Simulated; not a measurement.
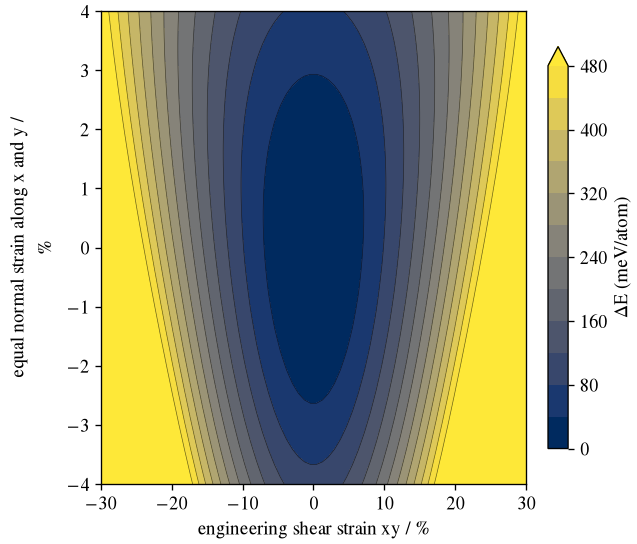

Energy landscape of Rh (Fm-3m, No. 225; 1 atom in the cell). 
- The energy is mapped over two homogeneous strains (x, y and z along the cube axes).
- First axis: engineering shear strain xy. Second axis: equal normal strain along x and y.
- Nothing is relaxed (symmetry fixes all fractional coordinates).
- The scan uses a 7 × 7 grid; 28 points were computed and 21 follow by symmetry.
- Points are written as (first, second).
- Energies: meV/atom, counted from the lowest grid point.
- These are results of DFT PBE, scalar-relativistic, plane waves, PAW, not measurements. Settings: cutoff 420 eV, k-mesh 20×20×20, gaussian smearing 0.15 eV, no spin polarisation.

Drawn: filled contours, one colour for all values above the top of the scale. Between grid points the surface is interpolated. 

Question: Summarise what can be read from the map.

Answer: The lowest grid point is at (0 %, 0.00 %). No other kind of well shows on this grid. The highest grid point, (−30 %, −4.00 %), lies 1324 meV/atom above the lowest.

Grid values (meV/atom):

| second ↓, first → | −30 | −20 | −10 | 0 | 10 | 20 | 30 |
| --- | --- | --- | --- | --- | --- | --- | --- |
| 4.00 | 517 | 258 | 118 | 72 | 118 | 258 | 517 |
| 2.67 | 574 | 262 | 90 | 33 | 90 | 262 | 574 |
| 1.33 | 657 | 286 | 77 | 9 | 77 | 286 | 657 |
| 0.00 | 770 | 331 | 82 | 0 | 82 | 331 | 770 |
| −1.33 | 915 | 402 | 107 | 10 | 107 | 402 | 915 |
| −2.67 | 1099 | 501 | 155 | 41 | 155 | 501 | 1099 |
| −4.00 | 1324 | 632 | 229 | 96 | 229 | 632 | 1324 |

Each point was launched as `dft run input.yaml --threads 1 --pin off --max-ram 2048MiB --backend cpu --events-out ev --progress --plain --runs-dir out`. Time for the 28 points that were run: 6.1 min on 1 thread of Arm Neoverse V1 (shared host).

PAW datasets: the set soft_1.
